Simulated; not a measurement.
## Geometry relaxation, with input and output: Zn$_{21}$CuS$_{21}$ (part 1 of 3)

- system: Zn$_{21}$CuS$_{21}$ (defect cell, 43 atoms in the cell)
- method: DFT PBE, scalar-relativistic, plane waves, PAW, spin-polarised

The structure derives from a Materials Project entry. It belongs to a series of runs on one base structure; here: Cu interstitial, charge +0, atoms relaxed at the host's cell, started again with a moment of 3 μB.

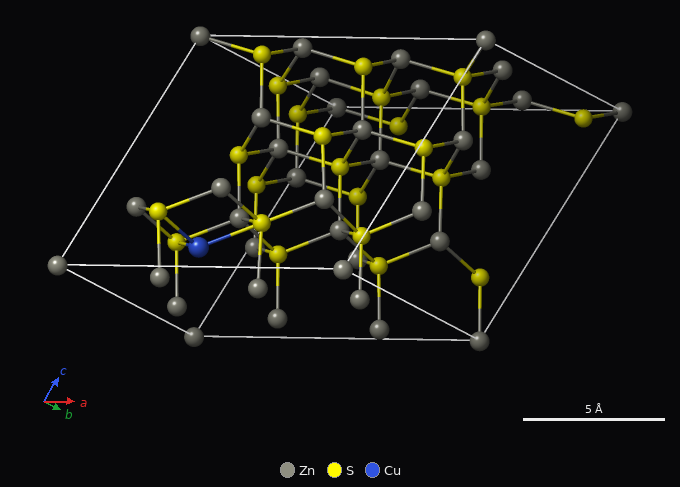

*The starting structure (ball-and-stick view of the cell of the calculation, seen at an oblique angle).*

Near neighbours in the crystal (not all of them lie inside the picture): Zn has 4 S at 2.33 to 2.42 Å; S has 4 Zn at 2.33 to 2.37 Å; S has 1 Cu at 2.41 Å and 4 Zn at 2.39 to 2.42 Å; Cu has 3 S at 2.41 Å.

Results in brief

```tsv
quantity	value
outcome	converged
electrons treated	397
free energy	−95299.6898 eV
Fermi energy	8.297 eV
gap on the k-point mesh	none (metallic)
net moment of the cell	0.75 μB
integrated absolute moment	0.82 μB
final volume	847.41 Å³
largest force (length of the vector) at the end	0.010 eV/Å
hardware	4 threads of Arm Neoverse V2, 24 GiB of memory available, shared host
wall time	4 min (CPU time 16 min)
peak memory	5 GiB
```

The input
```yaml
crystal:
  lattice:
    - [9.61551094, -3.3309106977, 0.0]
    - [7.692408752, 6.6618213955, 0.0]
    - [5.769306564, 1.1103035659, 9.449287567]
  atoms:
    - { symbol: Zn, position: [0.0013583019, 0.0011155239, 0.996277074] }
    - { symbol: Zn, position: [0.2884279137, 0.1497075405, 0.9961016043] }
    - { symbol: Zn, position: [0.5658187142, 0.2882313125, 0.9961103042] }
    - { symbol: Zn, position: [0.1499587894, 0.5655361485, 0.9961467453] }
    - { symbol: Zn, position: [0.855707153, 0.4277533522, 0.9966193298] }
    - { symbol: Zn, position: [0.4279519378, 0.7197684648, 0.996634219] }
    - { symbol: Zn, position: [0.7200084012, 0.8554879964, 0.9965717096] }
    - { symbol: Zn, position: [0.7769135059, 0.7767251435, 0.6694252265] }
    - { symbol: Zn, position: [0.0636558517, 0.9196963321, 0.6668512056] }
    - { symbol: Zn, position: [0.3498492202, 0.063512769, 0.6668148263] }
    - { symbol: Zn, position: [0.9198518056, 0.3496733854, 0.6668971906] }
    - { symbol: Zn, position: [0.6372426436, 0.2066250972, 0.6632639981] }
    - { symbol: Zn, position: [0.2068542155, 0.4927629321, 0.6632621086] }
    - { symbol: Zn, position: [0.4929764361, 0.637017532, 0.6632378988] }
    - { symbol: Zn, position: [0.5558347854, 0.5556500472, 0.3327232011] }
    - { symbol: Zn, position: [0.8329158318, 0.7060513262, 0.3366015568] }
    - { symbol: Zn, position: [0.1244837082, 0.8325182821, 0.3366935689] }
    - { symbol: Zn, position: [0.7064204837, 0.124222981, 0.3366696709] }
    - { symbol: Zn, position: [0.4148704645, 0.9786589072, 0.3360653838] }
    - { symbol: Zn, position: [0.9789849121, 0.2701843693, 0.3360878615] }
    - { symbol: Zn, position: [0.2704880473, 0.4145208158, 0.3360939112] }
    - { symbol: S, position: [0.917969412, 0.917688234, 0.2464949456] }
    - { symbol: S, position: [0.2002635386, 0.0545199648, 0.251931492] }
    - { symbol: S, position: [0.4933497663, 0.2000322416, 0.2519464018] }
    - { symbol: S, position: [0.0548768737, 0.4930032441, 0.2518988813] }
    - { symbol: S, position: [0.7747739704, 0.3470585095, 0.247258982] }
    - { symbol: S, position: [0.3472598292, 0.6307498731, 0.2472611088] }
    - { symbol: S, position: [0.6310573845, 0.7745204234, 0.2472030985] }
    - { symbol: S, position: [0.4728587889, 0.4726320336, 0.5817352961] }
    - { symbol: S, position: [0.7578485248, 0.6157074932, 0.5840675299] }
    - { symbol: S, position: [0.0423910887, 0.7576413024, 0.5841154939] }
    - { symbol: S, position: [0.6159151814, 0.0422228129, 0.5840902126] }
    - { symbol: S, position: [0.3287609301, 0.9019759307, 0.5830339667] }
    - { symbol: S, position: [0.9021791353, 0.186102223, 0.5830386816] }
    - { symbol: S, position: [0.1862580582, 0.3286013674, 0.5830519207] }
    - { symbol: S, position: [0.6943511576, 0.6941343578, 0.9171903639] }
    - { symbol: S, position: [0.985157743, 0.8337952319, 0.9157088352] }
    - { symbol: S, position: [0.2654243408, 0.9849351346, 0.9156794666] }
    - { symbol: S, position: [0.8340254482, 0.26519161, 0.9157236088] }
    - { symbol: S, position: [0.5584499701, 0.1194046443, 0.9104439985] }
    - { symbol: S, position: [0.1196056967, 0.411572286, 0.9104531425] }
    - { symbol: S, position: [0.4117790301, 0.5582366394, 0.9104436709] }
    - { symbol: Cu, position: [0.2780175798, 0.2772864692, 0.1669263079], spin: 3.0 }
  host:
    lattice:
      - [1.923102188, 1.1103035659, 9.449287567]
      - [-1.923102188, 1.1103035659, 9.449287567]
      - [0.0, -2.2206071318, 9.449287567]
    atoms:
      - { symbol: Zn, position: [0.9999659062, 0.9999659062, 0.9999659062] }
      - { symbol: Zn, position: [0.2222538451, 0.2222538451, 0.2222538451] }
      - { symbol: Zn, position: [0.4445320861, 0.4445320861, 0.4445320861] }
      - { symbol: S, position: [0.0832951078, 0.0832951078, 0.0832951078] }
      - { symbol: S, position: [0.5278530986, 0.5278530986, 0.5278530986] }
      - { symbol: S, position: [0.3054259562, 0.3054259562, 0.3054259562] }
basis:
  ecutwfc: 420
  xc_grid: 2
kpoints:
  mp_grid: { grid: [2, 2, 2], shift: [0.0, 0.0, 0.0] }
hamiltonian:
  xc: pbe
scf:
  occupations: { method: gaussian, width: 0.01 }
output:
  forces: true
  stress: false
  eigenvalues: true
  populations: true
  charged_corrections: { defect_position: [0.29642857, 0.28571429, 0.125] }
  write_density: true
  write_potential: true
  elf: true
  volumetric_format: npy
magnetization:
  spin_polarized: true
relax:
  adjacent_minimum: "off"
  f_tol: 0.025
  max_steps: 45
```

Launched with:
```bash
dft run input.yaml --threads 4 --pin off --max-ram 6144MiB --backend cpu --events-out ev --progress --plain --runs-dir out
```

Log
```
Engine: dft, aarch64-unknown-linux-gnu
Pseudopotentials: kind: paw
Pseudopotential: Zn, paw, valence charge 12, recommended cutoff 420 eV (normal), Zn.paw
Pseudopotential: S, paw, valence charge 6, recommended cutoff 420 eV (normal), S.paw
Pseudopotential: Cu, paw, valence charge 19, recommended cutoff 420 eV (normal), Cu.paw
Functional definition: PBE
  parameter kappa = 0.804
  parameter beta = 0.06672455060314922
  exchange = pbe_x(kappa = kappa, mu = beta*pi^2/3)
  correlation = pbe_c(beta = beta)
Crystal: 43 atoms, lattice volume = 847.408 Å³
Basis set: ecut = 420 eV, 16543 PW (Γ), exchange–correlation on 144×144×150 points (8 copies of the dense FFT grid, shifted against one another)
Bands: 243, of which v1, the nominal top of the filled ones, is band 199 counted from 1 (198 counted from 0)
Symmetry: 1 space group operations
Space group: P1 (ITA 1), of the structure as read, at distance tolerance 9.5e-5 Å
Magnetic group: BNS 1.1 (UNI 1), of the structure as read, at distance tolerance 9.5e-5 Å
k-points: 8
Non-local potential: Zn, projectors of the file, l = 0: 2, l = 1: 2, l = 2: 3, l = 3: 1
Non-local potential: S, projectors of the file, l = 0: 2, l = 1: 2, l = 2: 2
Non-local potential: Cu, projectors of the file, l = 0: 3, l = 1: 2, l = 2: 3, l = 3: 1
PAW form: soft (Blöchl's): semilocal exchange-correlation on the pseudo side does not see the compensation charge
PAW one-centre angular grid: Zn, 590 points (default); XC on 64 Gauss nodes
PAW one-centre angular grid: S, 110 points (default); XC on 64 Gauss nodes
PAW one-centre angular grid: Cu, 590 points (default); XC on 64 Gauss nodes
Initial density: superposition of atomic densities (chi_scale 0.1, normalization cell, long waves kept (reshape's long-wave potential 0.03 eV rms))
Starting moments: Σ|m| = 3 μB on 1 of 43 sites
Initial wavefunctions: pseudopotential atomic-orbital guess
Functional: x = pbe(κ = 0.804, μ = 0.2195149727645171), c = pbe(β = 0.06672455060314922)
SCF iter   1: F=—  HF=-95301.513059 eV  |F-HF|=—  |Δ(HF+E_count)|=         —  Δρ=6.26e-2 (↑6.26e-2 ↓2.01e-2)  dr2=3.54e1  dr2_m=6.51e0  M=0.965 μB ∫|m|=1.755 μB  β_m=0.30  ethr=3.10e-3  ⟨swp⟩=5.9  Hψ=14193  notcnv=0  defer=223
preconditioner: auto → Resta (q_TF=auto, 2.404 Å⁻¹)  ε∞=6.4  [insulator: Δε(μ)=0.257 eV  Ē_g=10.829 eV  σ=0.010 eV  W_gap=0.55  n_scr=192 (ndim 8)  ℏωp=25.2 eV  f_vac=0.008  D(μ)=17.85/eV (n_scr^D=118)  ε∞_Penn≈6.4]
spin=Collinear: Resta preconditioning applied to the charge; magnetization (m = ρ↑ − ρ↓) channel mixes plain (no charge-response kernel on spin).
SCF iter   2: F=—  HF=-95300.972023 eV  |F-HF|=—  |Δ(HF+E_count)|=   5.41e-1  Δρ=5.66e-2 (↑2.60e-2 ↓5.66e-2)  dr2=9.05e0  dr2_m=1.18e1  M=0.750 μB ∫|m|=0.794 μB  β_m=0.30  ethr=3.10e-3  ⟨swp⟩=3.8  Hψ=8986  notcnv=0  defer=605
SCF iter   3: F=—  HF=-95299.406491 eV  |F-HF|=—  |Δ(HF+E_count)|=    1.57e0  Δρ=3.03e-2 (↑2.59e-2 ↓3.03e-2)  dr2=2.32e0  dr2_m=5.44e0  M=0.750 μB ∫|m|=0.839 μB  β_m=0.30  ethr=2.28e-3  ⟨swp⟩=2.6  Hψ=7779  notcnv=0  defer=601
SCF iter   4: F=—  HF=-95299.578628 eV  |F-HF|=—  |Δ(HF+E_count)|=   1.72e-1  Δρ=2.67e-2 (↑2.67e-2 ↓1.06e-2)  dr2=1.69e0  dr2_m=2.62e0  M=0.750 μB ∫|m|=0.868 μB  β_m=0.30  ethr=5.86e-4  ⟨swp⟩=2.9  Hψ=7627  notcnv=0  defer=619
SCF iter   5: F=—  HF=-95299.536208 eV  |F-HF|=—  |Δ(HF+E_count)|=   4.24e-2  Δρ=1.99e-2 (↑1.05e-2 ↓1.99e-2)  dr2=6.17e-1  dr2_m=1.77e0  M=0.750 μB ∫|m|=0.802 μB  β_m=0.30  ethr=4.26e-4  ⟨swp⟩=2.7  Hψ=7415  notcnv=0  defer=619
SCF iter   6: F=—  HF=-95299.567068 eV  |F-HF|=—  |Δ(HF+E_count)|=   3.09e-2  Δρ=1.16e-2 (↑1.16e-2 ↓1.02e-2)  dr2=2.20e-2  dr2_m=9.15e-1  M=0.750 μB ∫|m|=0.805 μB  β_m=0.30  ethr=1.55e-4  ⟨swp⟩=2.9  Hψ=7613  notcnv=0  defer=601
SCF iter   7: F=—  HF=-95299.618867 eV  |F-HF|=—  |Δ(HF+E_count)|=   5.18e-2  Δρ=8.21e-3 (↑8.21e-3 ↓8.08e-3)  dr2=4.49e-3  dr2_m=5.14e-1  M=0.750 μB ∫|m|=0.798 μB  β_m=0.30  ethr=5.54e-6  ⟨swp⟩=2.1  Hψ=6792  notcnv=0  defer=601
Mixer restart at iter 7: flushing history
spin-set hold released at iteration 7 (site moments contracting): the magnetisation degrees of freedom join the quasi-Newton model from the next iteration; the mixer history was flushed
SCF iter   8: F=—  HF=-95299.648644 eV  |F-HF|=—  |Δ(HF+E_count)|=   2.98e-2  Δρ=6.15e-3 (↑6.15e-3 ↓5.98e-3)  dr2=2.80e-3  dr2_m=2.85e-1  M=0.750 μB ∫|m|=0.794 μB  β_m=0.65  ethr=1.13e-6  ⟨swp⟩=2.0  Hψ=6637  notcnv=0  defer=601
SCF iter   9: F=—  HF=-95299.689425 eV  |F-HF|=—  |Δ(HF+E_count)|=   4.08e-2  Δρ=2.30e-4 (↑1.54e-4 ↓2.30e-4)  dr2=7.78e-4  dr2_m=8.01e-5  M=0.750 μB ∫|m|=0.806 μB  β_m=0.71  ethr=7.04e-7  ⟨swp⟩=3.0  Hψ=7030  notcnv=0  defer=601
SCF iter  10: F=—  HF=-95299.690097 eV  |F-HF|=—  |Δ(HF+E_count)|=   6.72e-4  Δρ=3.31e-4 (↑3.31e-4 ↓2.76e-4)  dr2=1.97e-3  dr2_m=1.66e-5  M=0.750 μB ∫|m|=0.810 μB  β_m=0.71  ethr=1.96e-7  ⟨swp⟩=2.8  Hψ=7470  notcnv=0  defer=619
SCF iter  11: F=—  HF=-95299.689725 eV  |F-HF|=—  |Δ(HF+E_count)|=   3.72e-4  Δρ=1.13e-4 (↑8.59e-5 ↓1.13e-4)  dr2=2.38e-4  dr2_m=8.38e-6  M=0.750 μB ∫|m|=0.810 μB  β_m=0.73  ethr=1.96e-7  ⟨swp⟩=2.5  Hψ=6540  notcnv=0  defer=619
SCF iter  12: F=—  HF=-95299.689819 eV  |F-HF|=—  |Δ(HF+E_count)|=   9.44e-5  Δρ=4.64e-5 (↑4.58e-5 ↓4.64e-5)  dr2=5.87e-5  dr2_m=1.33e-6  M=0.750 μB ∫|m|=0.811 μB  β_m=0.62  ethr=6.01e-8  ⟨swp⟩=2.4  Hψ=6715  notcnv=0  defer=610
SCF iter  13: F=-95299.689836 eV  HF=-95299.689827 eV  |F-HF|=8.38e-6  |Δ(HF+E_count)|=   8.33e-6  Δρ=1.66e-5 (↑1.64e-5 ↓1.66e-5)  dr2=1.08e-5  dr2_m=2.81e-8  M=0.750 μB ∫|m|=0.812 μB  ethr=3.94e-9  ⟨swp⟩=18.2  Hψ=38747  notcnv=0
SCF 1 converged in 13 iterations: F = -95299.689836 eV  dr2 = 1.08e-5
  greatest PAW one-centre occupation: 1.000 electrons in one spin orbital (limit 2), on the Cu atom at site 42 (counted from 0), in its partial waves of l = 0
relax step   1: F+E_penalty+E_count = -95299.68983568 eV  Δ(F+E_penalty+E_count) = +0.000e0 eV  max|allowed force component| = 8.608e-3 eV/Å  Δτ_max = 0.0000 Å  (13 SCF iters, dr2 threshold 1.56e-5 eV, accepted)
Initial density: handed on by an earlier stage of this run
Starting moments: Σ|m| = 3 μB on 1 of 43 sites; this step starts from the density that it was given
Initial wavefunctions: those handed on with the density
iter 1 solved again at ethr=2.72e-9 eV; its pass at ethr=3.10e-3 eV (dr2=1.08e-5 eV) is discarded
SCF iter   1: F=—  HF=-95299.689827 eV  |F-HF|=—  |Δ(HF+E_count)|=         —  Δρ=1.66e-5 (↑1.64e-5 ↓1.66e-5)  dr2=1.08e-5  dr2_m=2.81e-8  M=0.750 μB ∫|m|=0.812 μB  β_m=0.30  ethr=2.72e-9  ⟨swp⟩=1.0  Hψ=10816  notcnv=0
preconditioner: auto → Resta (q_TF=auto, 2.404 Å⁻¹)  ε∞=6.8  [insulator: Δε(μ)=0.059 eV  Ē_g=10.465 eV  σ=0.010 eV  W_gap=1.00  n_scr=192 (ndim 8)  ℏωp=25.2 eV  f_vac=0.038  D(μ)=0.00/eV (n_scr^D=0)  ε∞_Penn≈6.8]
spin=Collinear: Resta preconditioning applied to the charge; magnetization (m = ρ↑ − ρ↓) channel mixes plain (no charge-response kernel on spin).
SCF iter   2: F=—  HF=-95299.689831 eV  |F-HF|=—  |Δ(HF+E_count)|=   3.39e-6  Δρ=9.77e-6 (↑9.58e-6 ↓9.77e-6)  dr2=5.08e-6  dr2_m=1.67e-8  M=0.750 μB ∫|m|=0.812 μB  β_m=0.41  ethr=2.72e-9  ⟨swp⟩=2.0  Hψ=6446  notcnv=0
SCF iter   3: F=—  HF=-95299.689835 eV  |F-HF|=—  |Δ(HF+E_count)|=   4.01e-6  Δρ=8.20e-6 (↑8.07e-6 ↓8.20e-6)  dr2=3.56e-6  dr2_m=6.60e-9  M=0.750 μB ∫|m|=0.812 μB  β_m=0.70  ethr=1.28e-9  ⟨swp⟩=2.0  Hψ=6438  notcnv=0
SCF iter   4: F=—  HF=-95299.689841 eV  |F-HF|=—  |Δ(HF+E_count)|=   6.47e-6  Δρ=3.64e-6 (↑3.64e-6 ↓3.59e-6)  dr2=3.61e-7  dr2_m=4.67e-10  M=0.750 μB ∫|m|=0.812 μB  β_m=0.78  ethr=8.96e-10  ⟨swp⟩=2.0  Hψ=6403  notcnv=0
SCF iter   5: F=—  HF=-95299.689841 eV  |F-HF|=—  |Δ(HF+E_count)|=   1.90e-7  Δρ=2.25e-6 (↑2.21e-6 ↓2.25e-6)  dr2=1.01e-7  dr2_m=9.05e-11  M=0.750 μB ∫|m|=0.812 μB  β_m=0.61  ethr=9.10e-11  ⟨swp⟩=2.0  Hψ=6403  notcnv=0
SCF iter   6: F=-95299.689841 eV  HF=-95299.689841 eV  |F-HF|=4.37e-11  |Δ(HF+E_count)|=   3.96e-8  Δρ=5.52e-7 (↑5.37e-7 ↓5.52e-7)  dr2=6.89e-9  dr2_m=4.35e-11  M=0.750 μB ∫|m|=0.812 μB  ethr=2.52e-11  ⟨swp⟩=9.6  Hψ=26258  notcnv=0
SCF 2 converged in 6 iterations: F = -95299.689841 eV  dr2 = 6.89e-9
relax step   2: F+E_penalty+E_count = -95299.68984132 eV  Δ(F+E_penalty+E_count) = -5.637e-6 eV  max|allowed force component| = 8.626e-3 eV/Å  Δτ_max = 0.0000 Å  (6 SCF iters, accepted)
```

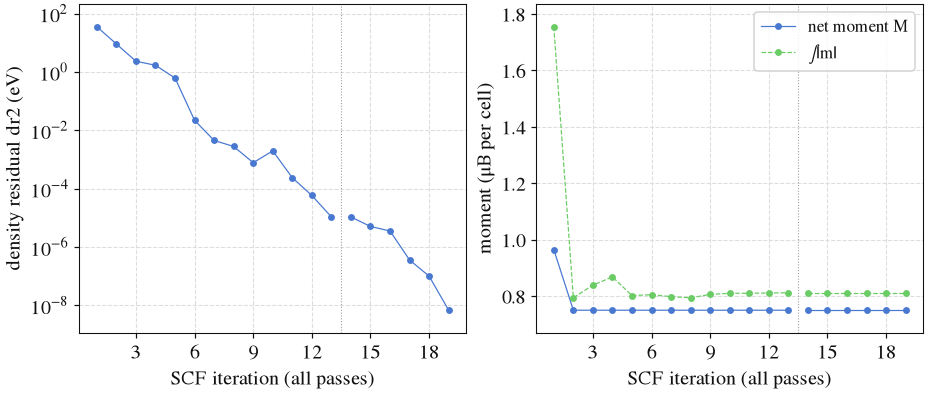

*Convergence of the self-consistent field: density residual dr2 and magnetic moment against the SCF iteration. The dotted lines part the SCF passes of the relaxation: geometry steps, rejected trials and re-solves on a re-selected basis.*

The passes take 13 and 6 iterations. The net moment goes from 1.0 to 0.8 μB per cell.

```
SCF converged after 6 iterations
Magnetization: 0.7500 μB (198.8750 up, 198.1250 down)
Absolute magnetization: 0.8159 μB (∫|ρ↑−ρ↓|, with the PAW one-centre terms)
Spin contamination: 0.0028 ħ² per cell (⟨S²⟩ above its minimum at these occupations)
Per-site moments (μB) at R_I (Å): [(0.0006418102593163304, 0.9709853394897644), (0.00969053213977462, 0.972431190088236), (0.009693399445796308, 0.9724483866754462), (0.00966159554337429, 0.9723713165647019), (0.0023636405499946464, 0.96773255321804), (0.002363319909600466, 0.967809428585476), (0.002367007102134414, 0.9677729522438561), (0.0008690699031143671, 0.9657466690154171), (-5.46010333802558e-5, 0.9701448908164619), (-5.4906788930835915e-5, 0.9701675349572607), (-5.485003627230687e-5, 0.9700207813460046), (0.0028138223039707, 0.9636385705009486), (0.002800504547460433, 0.9636838983187037), (0.0028037183463197053, 0.963739365605834), (0.00043198980222732263, 0.970607098843541), (0.013767290794566846, 0.9651145952343043), (0.013738419456531287, 0.9649637482197895), (0.013736733860768765, 0.9649599566771316), (0.0007015140123092438, 0.9628686869891597), (0.000702663442738772, 0.9627900394833228), (0.0007011110503832721, 0.9628155804038193), (0.008597838119127158, 0.9662365673458622), (0.023447109839066494, 0.9862209040597347), (0.023453092963909787, 0.9862639292425284), (0.023368928922290207, 0.9861389663877786), (0.0020802994763129646, 0.9632489879438265), (0.002077536318352747, 0.9632266926665077), (0.002083619061441589, 0.9631510564562329), (-0.0001975017208196502, 0.970607098843541), (0.00605069135642272, 0.9651145952343043), (0.006056047915915637, 0.9649637482197895), (0.006059048289844798, 0.9649599566771316), (0.0008760212955993617, 0.9628686869891597), (0.0008787056125514215, 0.9627900394833228), (0.0008715933612359679, 0.9628155804038193), (0.0029167278830140838, 0.9657466690154171), (0.0005271282498179504, 0.9677729522438561), (0.000523973596765946, 0.967809428585476), (0.0005231691355592422, 0.96773255321804), (0.01746822706598784, 0.9636385705009486), (0.01741956340843352, 0.9636838983187037), (0.01741994571475234, 0.963739365605834), (0.08774591413719078, 0.9940742465648402)]
Free energy (F): -95299.689841 eV
Harris-Foulkes:  -95299.689841 eV  (|F-HF|=4.37e-11)
Internal energy: -95299.689841 eV  (E = F + TS)
E sigma→0 (E₀):  -95299.689841 eV
Entropy (-TS):   -0.000000 eV (-0.000 meV/atom)
Fermi energy:    8.297279 eV
--- Per-component energies (eV) ---
  E_band       = -406.229015
  E_kinetic    = 5299.927970
  E_local      = -50086.215779  (includes V_loc(G=0)·N_el)
  E_nonlocal   = 13899.794819
  E_hartree    = 21220.738911
  E_xc         = -5007.420418
  E_vxc        = -3040.155123  (∫ρ·V_xc dr)
  E_paw        = -52672.709853  (= ΣΔE_a)
  E_vpaw       = -8921.037808  (= ΣTr[D̂ρ^β])
  E_aug_tail   = -0.007074  (compensation charges beyond the density's cutoff)
  E_ewald      = -27953.798417
  E_smearing   = -0.000000  (= −TS)
  E_closure    = -0.000000  (closes the sum)
  Σ components = -95299.689841   (vs F -95299.689841, Δ=0.00e0)
```
